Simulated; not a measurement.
Run report: FeHO2, geometry relaxation (part 1 of 3)

The run: geometry relaxation of FeHO2 (Pnma, 16 atoms in the cell). Method and program: DFT PBE+U, scalar-relativistic, plane waves, PAW, Ueff = 4 eV on Fe d, spin-polarised.

The structure derives from an entry of the Crystallography Open Database.

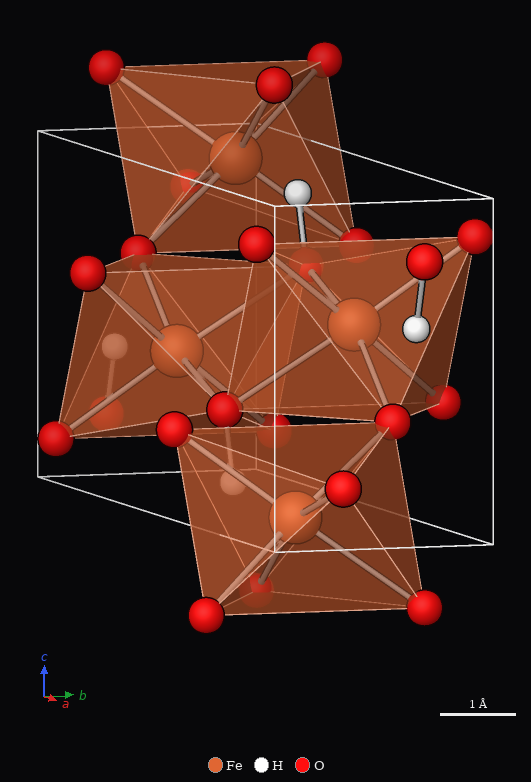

**Figure 1.** The input geometry (polyhedral view of the cell of the calculation, seen slightly off an axis; polyhedra are completed across the faces of the cell).

## Key numbers

```tsv
quantity	value
outcome	converged
space group (tolerance 0.01 Å)	Pnma (62)
electrons treated	116
free energy	−22516.4961 eV
Fermi energy	8.449 eV
gap on the k-point mesh	1.44 eV
net moment of the cell	20.00 μB
integrated absolute moment	20.00 μB
pressure	0.02 GPa
final volume	145.22 Å³
largest force (length of the vector) at the end	0.003 eV/Å
final cell	a = 10.110 Å, b = 3.082 Å, c = 4.660 Å, α = 90.00°, β = 90.00°, γ = 90.00°
hardware	4 threads of Arm Neoverse V1, 24 GiB of memory available, shared host
wall time	74 s (CPU time 4.8 min)
peak memory	0.94 GiB
```

## Input
```yaml
crystal:
  lattice:
    - [10.1079977735, 0.0, 0.0]
    - [0.0, 3.0817452988, 0.0]
    - [0.0, 0.0, 4.6620379374]
  atoms:
    - { symbol: Fe, position: [0.8564950229, 0.25, 0.0637869599], spin: 4.36 }
    - { symbol: Fe, position: [0.1435049771, 0.75, 0.9362130401], spin: 4.36 }
    - { symbol: Fe, position: [0.6435049771, 0.75, 0.5637869599], spin: 4.36 }
    - { symbol: Fe, position: [0.3564950229, 0.25, 0.4362130401], spin: 4.36 }
    - { symbol: H, position: [0.0939776889, 0.25, 0.3916619087] }
    - { symbol: H, position: [0.9060223111, 0.75, 0.6083380913] }
    - { symbol: H, position: [0.4060223111, 0.75, 0.8916619087] }
    - { symbol: H, position: [0.5939776889, 0.25, 0.1083380913] }
    - { symbol: O, position: [0.1928999112, 0.25, 0.6827288748] }
    - { symbol: O, position: [0.8071000888, 0.75, 0.3172711252] }
    - { symbol: O, position: [0.3071000888, 0.75, 0.1827288748] }
    - { symbol: O, position: [0.6928999112, 0.25, 0.8172711252] }
    - { symbol: O, position: [0.0588888809, 0.25, 0.190075901] }
    - { symbol: O, position: [0.9411111191, 0.75, 0.809924099] }
    - { symbol: O, position: [0.4411111191, 0.75, 0.690075901] }
    - { symbol: O, position: [0.5588888809, 0.25, 0.309924099] }
basis:
  ecutwfc: 420
  ecutrho_ratio: 4
kpoints:
  mp_grid: { grid: [2, 6, 4] }
hamiltonian:
  xc: pbe
  hubbard:
    sites:
      - { species: Fe, l: d, u_eff: 4.0, starting_ns: start.occupation_matrices }
    ns_hold: { iters: 6 }
scf:
  occupations: { method: gaussian, width: 0.05 }
  lower_state_search: "off"
output:
  forces: true
  stress: true
  eigenvalues: true
  populations: true
magnetization:
  spin_polarized: true
relax:
  f_tol: 0.01
  max_steps: 40
  cell: { stress_tol: 0.1, fix: [volume] }
```

Command:
```bash
dft run input.yaml --threads 4 --pin off --max-ram 10240MiB --backend cpu --events-out ev --progress --plain --runs-dir out
```

## What the program printed
```
Fe: projections on atomic orbitals take those of the free atom [Ne] 3s2 3p6 3d6 4s2, of charge +0.00 (hamiltonian.pseudopotentials.projection_atoms); the dataset's partial waves leave at most 1.1e-6 of an orbital's norm unspanned inside its sphere
H: projections on atomic orbitals take those of the free atom 1s1, of charge +0.00 (hamiltonian.pseudopotentials.projection_atoms); the dataset's partial waves leave at most 1.2e-11 of an orbital's norm unspanned inside its sphere
O: projections on atomic orbitals take those of the free atom [He] 2s2 2p4, of charge +0.00 (hamiltonian.pseudopotentials.projection_atoms); the dataset's partial waves leave at most 1.9e-8 of an orbital's norm unspanned inside its sphere
hamiltonian.hubbard.sites[].starting_ns: atoms 0, 1, 2, 3 take their starting occupation matrices from start.occupation_matrices, whose run converged (SHA-256 )
Engine: dft, aarch64-unknown-linux-gnu
Pseudopotentials: kind: paw
Pseudopotential: Fe, paw, valence charge 16, recommended cutoff 420 eV (normal), Fe.paw
Pseudopotential: H, paw, valence charge 1, recommended cutoff 420 eV (normal), H.paw
Pseudopotential: O, paw, valence charge 6, recommended cutoff 420 eV (normal), O.paw
Functional definition: PBE
  parameter kappa = 0.804
  parameter beta = 0.06672455060314922
  exchange = pbe_x(kappa = kappa, mu = beta*pi^2/3)
  correlation = pbe_c(beta = beta)
Crystal: 16 atoms, lattice volume = 145.224 Å³
Basis set: ecut = 420 eV, 2837 PW (Γ), exchange–correlation on 144×48×64 points (8 copies of the dense FFT grid, shifted against one another)
Bands: 83, of which v1, the nominal top of the filled ones, is band 58 counted from 1 (57 counted from 0)
Symmetry: 8 space group operations
Space group: Pnma (ITA 62), of the structure as read, at distance tolerance 5.3e-5 Å
Magnetic group: BNS 62.441 (UNI 539), of the structure as read, at distance tolerance 5.3e-5 Å
k-points: 24 of 48
Non-local potential: Fe, projectors of the file, l = 0: 3, l = 1: 2, l = 2: 3, l = 3: 1
Non-local potential: H, projectors of the file, l = 0: 2, l = 1: 1
Non-local potential: O, projectors of the file, l = 0: 2, l = 1: 2, l = 2: 1
PAW form: soft (Blöchl's): semilocal exchange-correlation on the pseudo side does not see the compensation charge
PAW one-centre angular grid: Fe, 590 points (default); XC on 64 Gauss nodes
PAW one-centre angular grid: H, 110 points (default); XC on 64 Gauss nodes
PAW one-centre angular grid: O, 110 points (default); XC on 64 Gauss nodes
Initial density: superposition of atomic densities (chi_scale 0.1, normalization cell, long waves kept (reshape's long-wave potential 0.09 eV rms))
Starting moments: Σ|m| = 17.44 μB on 4 of 16 sites
Initial wavefunctions: pseudopotential atomic-orbital guess
Functional: x = pbe(κ = 0.804, μ = 0.2195149727645171), c = pbe(β = 0.06672455060314922)
SCF iter   1: F=—  HF=-22518.402471 eV  |F-HF|=—  |Δ(HF+E_count)|=         —  Δρ=1.44e-1 (↑5.62e-2 ↓1.44e-1)  dr2=5.16e1  dr2_m=3.38e0  M=15.988 μB ∫|m|=15.988 μB  β_m=0.30  ethr=3.10e-3  ⟨swp⟩=5.9  Hψ=14418  notcnv=0  defer=19
preconditioner: auto → Kerker (q_TF=auto, 2.628 Å⁻¹)  [metal: Δε(μ)=0.003 eV  Ē_g=13.894 eV  σ=0.050 eV  W_gap=0.03  n_scr=44 (ndim 8)  ℏωp=28.2 eV  f_vac=0.002  D(μ)=30.26/eV (n_scr^D=564)]
spin=Collinear: Kerker preconditioning applied to the charge; magnetization (m = ρ↑ − ρ↓) channel mixes plain (no charge-response kernel on spin).
SCF iter   2: F=—  HF=-22516.355102 eV  |F-HF|=—  |Δ(HF+E_count)|=    2.05e0  Δρ=6.95e-2 (↑5.67e-2 ↓6.95e-2)  dr2=9.60e0  dr2_m=2.91e0  M=20.000 μB ∫|m|=20.000 μB  β_m=1.00  ethr=3.10e-3  ⟨swp⟩=3.0  Hψ=8574  notcnv=0  defer=564
preconditioner: auto → Resta (q_TF=auto, 2.628 Å⁻¹)  ε∞=4.9  [insulator: Δε(μ)=1.599 eV  Ē_g=14.232 eV  σ=0.050 eV  W_gap=1.00  n_scr=44 (ndim 8)  ℏωp=28.2 eV  f_vac=0.001  D(μ)=0.00/eV (n_scr^D=0)  ε∞_Penn≈4.9]
spin=Collinear: Resta preconditioning applied to the charge; magnetization (m = ρ↑ − ρ↓) channel mixes plain (no charge-response kernel on spin).
SCF iter   3: F=—  HF=-22514.879639 eV  |F-HF|=—  |Δ(HF+E_count)|=    1.48e0  Δρ=2.84e-2 (↑2.84e-2 ↓2.02e-2)  dr2=3.04e0  dr2_m=6.29e-2  M=20.000 μB ∫|m|=20.000 μB  β_m=0.30  ethr=3.10e-3  ⟨swp⟩=3.0  Hψ=7171  notcnv=0  defer=563
SCF iter   4: F=—  HF=-22515.783183 eV  |F-HF|=—  |Δ(HF+E_count)|=   9.04e-1  Δρ=2.58e-2 (↑9.73e-3 ↓2.58e-2)  dr2=9.59e-1  dr2_m=1.85e-1  M=20.000 μB ∫|m|=20.000 μB  β_m=0.30  ethr=2.62e-3  ⟨swp⟩=2.1  Hψ=6577  notcnv=0  defer=561
SCF iter   5: F=—  HF=-22516.180015 eV  |F-HF|=—  |Δ(HF+E_count)|=   3.97e-1  Δρ=1.02e-2 (↑1.02e-2 ↓9.83e-3)  dr2=4.24e-1  dr2_m=9.31e-3  M=20.000 μB ∫|m|=20.000 μB  β_m=1.00  ethr=8.27e-4  ⟨swp⟩=3.0  Hψ=6514  notcnv=0  defer=565
SCF iter   6: F=—  HF=-22516.301501 eV  |F-HF|=—  |Δ(HF+E_count)|=   1.21e-1  Δρ=5.29e-3 (↑5.29e-3 ↓2.92e-3)  dr2=7.16e-2  dr2_m=4.41e-3  M=20.000 μB ∫|m|=20.001 μB  β_m=0.30  ethr=3.65e-4  ⟨swp⟩=2.0  Hψ=5237  notcnv=0  defer=562
SCF iter   7: F=—  HF=-22516.392180 eV  |F-HF|=—  |Δ(HF+E_count)|=   9.07e-2  Δρ=3.06e-3 (↑3.06e-3 ↓2.20e-3)  dr2=6.28e-3  dr2_m=7.04e-3  M=20.000 μB ∫|m|=20.001 μB  β_m=0.30  ethr=6.17e-5  ⟨swp⟩=2.1  Hψ=6114  notcnv=0  defer=562
Mixer restart at iter 7: flushing history
SCF iter   8: F=—  HF=-22516.448576 eV  |F-HF|=—  |Δ(HF+E_count)|=         —  Δρ=3.45e-3 (↑1.62e-3 ↓3.45e-3)  dr2=8.48e-3  dr2_m=7.37e-3  M=20.000 μB ∫|m|=20.001 μB  β_m=0.30  ethr=5.41e-6  ⟨swp⟩=2.0  Hψ=6647  notcnv=0  defer=562
SCF iter   9: F=—  HF=-22516.471795 eV  |F-HF|=—  |Δ(HF+E_count)|=   2.32e-2  Δρ=1.73e-3 (↑1.44e-3 ↓1.73e-3)  dr2=1.03e-3  dr2_m=3.09e-3  M=20.000 μB ∫|m|=20.001 μB  β_m=0.30  ethr=5.41e-6  ⟨swp⟩=2.4  Hψ=6514  notcnv=0  defer=562
SCF iter  10: F=—  HF=-22516.483665 eV  |F-HF|=—  |Δ(HF+E_count)|=   1.19e-2  Δρ=1.13e-3 (↑1.13e-3 ↓1.12e-3)  dr2=2.50e-4  dr2_m=1.62e-3  M=20.000 μB ∫|m|=20.001 μB  β_m=0.30  ethr=8.90e-7  ⟨swp⟩=2.0  Hψ=6077  notcnv=0  defer=562
SCF iter  11: F=—  HF=-22516.489679 eV  |F-HF|=—  |Δ(HF+E_count)|=   6.01e-3  Δρ=8.42e-4 (↑8.42e-4 ↓7.65e-4)  dr2=3.45e-5  dr2_m=8.52e-4  M=20.000 μB ∫|m|=20.002 μB  β_m=0.30  ethr=2.16e-7  ⟨swp⟩=2.0  Hψ=6252  notcnv=0  defer=562
Mixer restart at iter 11: flushing history
spin-set hold released at iteration 11 (site moments contracting): the magnetisation degrees of freedom join the quasi-Newton model from the next iteration; the mixer history was flushed
SCF iter  12: F=—  HF=-22516.492710 eV  |F-HF|=—  |Δ(HF+E_count)|=   3.03e-3  Δρ=6.38e-4 (↑6.38e-4 ↓6.29e-4)  dr2=1.32e-5  dr2_m=5.32e-4  M=20.000 μB ∫|m|=20.002 μB  β_m=0.65  ethr=2.98e-8  ⟨swp⟩=2.3  Hψ=6510  notcnv=0  defer=562
SCF iter  13: F=—  HF=-22516.495869 eV  |F-HF|=—  |Δ(HF+E_count)|=   3.16e-3  Δρ=1.92e-4 (↑1.59e-4 ↓1.92e-4)  dr2=9.95e-5  dr2_m=1.16e-5  M=20.000 μB ∫|m|=20.002 μB  β_m=0.57  ethr=1.14e-8  ⟨swp⟩=3.7  Hψ=9448  notcnv=0  defer=562
SCF iter  14: F=—  HF=-22516.495853 eV  |F-HF|=—  |Δ(HF+E_count)|=   1.63e-5  Δρ=1.00e-4 (↑6.53e-5 ↓1.00e-4)  dr2=5.50e-6  dr2_m=8.26e-6  M=20.000 μB ∫|m|=20.002 μB  β_m=0.74  ethr=1.14e-8  ⟨swp⟩=2.0  Hψ=6243  notcnv=0  defer=562
SCF iter  15: F=—  HF=-22516.495859 eV  |F-HF|=—  |Δ(HF+E_count)|=   6.73e-6  Δρ=3.43e-5 (↑3.43e-5 ↓2.89e-5)  dr2=1.80e-6  dr2_m=8.41e-7  M=20.000 μB ∫|m|=20.002 μB  β_m=0.80  ethr=4.74e-9  ⟨swp⟩=2.3  Hψ=5326  notcnv=0  defer=562
SCF iter  16: F=—  HF=-22516.495860 eV  |F-HF|=—  |Δ(HF+E_count)|=   6.59e-7  Δρ=2.16e-5 (↑1.03e-5 ↓2.16e-5)  dr2=1.18e-6  dr2_m=8.39e-8  M=20.000 μB ∫|m|=20.002 μB  β_m=0.68  ethr=1.55e-9  ⟨swp⟩=2.9  Hψ=6072  notcnv=0  defer=562
iter 17 did not close the SCF: its close was put off until two iterations running show no level that it waits for move by more than its bar (scf_convergence_deferred on its scf_iter line)
SCF iter  17: F=-22516.495860 eV  HF=-22516.495860 eV  |F-HF|=7.32e-9  |Δ(HF+E_count)|=   1.59e-7  Δρ=2.74e-6 (↑1.71e-6 ↓2.74e-6)  dr2=3.49e-8  dr2_m=2.68e-9  M=20.000 μB ∫|m|=20.002 μB  β_m=0.84  ethr=8.62e-11  ⟨swp⟩=10.1  Hψ=19276  notcnv=0
iter 18 did not close the SCF: its close was put off until two iterations running show no level that it waits for move by more than its bar (scf_convergence_deferred on its scf_iter line)
SCF iter  18: F=-22516.495860 eV  HF=-22516.495860 eV  |F-HF|=1.82e-10  |Δ(HF+E_count)|=   1.87e-8  Δρ=1.33e-6 (↑8.04e-7 ↓1.33e-6)  dr2=6.43e-9  dr2_m=3.35e-10  M=20.000 μB ∫|m|=20.002 μB  β_m=0.83  ethr=3.01e-11  ⟨swp⟩=2.0  Hψ=10352  notcnv=0
SCF iter  19: F=-22516.495860 eV  HF=-22516.495860 eV  |F-HF|=3.02e-10  |Δ(HF+E_count)|=   2.19e-9  Δρ=8.64e-7 (↑4.63e-7 ↓8.64e-7)  dr2=1.72e-9  dr2_m=2.20e-10  M=20.000 μB ∫|m|=20.002 μB  ethr=5.55e-12  ⟨swp⟩=1.1  Hψ=9675  notcnv=0
SCF 1 converged in 19 iterations: F = -22516.495860 eV  dr2 = 1.72e-9
  greatest PAW one-centre occupation: 1.002 electrons in one spin orbital (limit 2), on the Fe atom at site 1 (counted from 0), in its partial waves of l = 1
relax step   1: F+E_penalty+E_count = -22516.49585975 eV  Δ(F+E_penalty+E_count) = +0.000e0 eV  max|allowed force component| = 4.311e-2 eV/Å  Δτ_max = 0.0000 Å  P = +0.176 GPa  Ω = 145.224 Å³  fix = [volume]  reactions: volume +0.176 GPa  (19 SCF iters, dr2 threshold 1.00e-7 eV, accepted)
Initial density: handed on by an earlier stage of this run
Starting moments: Σ|m| = 17.44 μB on 4 of 16 sites; this step starts from the density that it was given
Initial wavefunctions: those handed on with the density
iter 1 solved again at ethr=1.11e-7 eV; its pass at ethr=3.10e-3 eV (dr2=1.29e-4 eV) is discarded
```
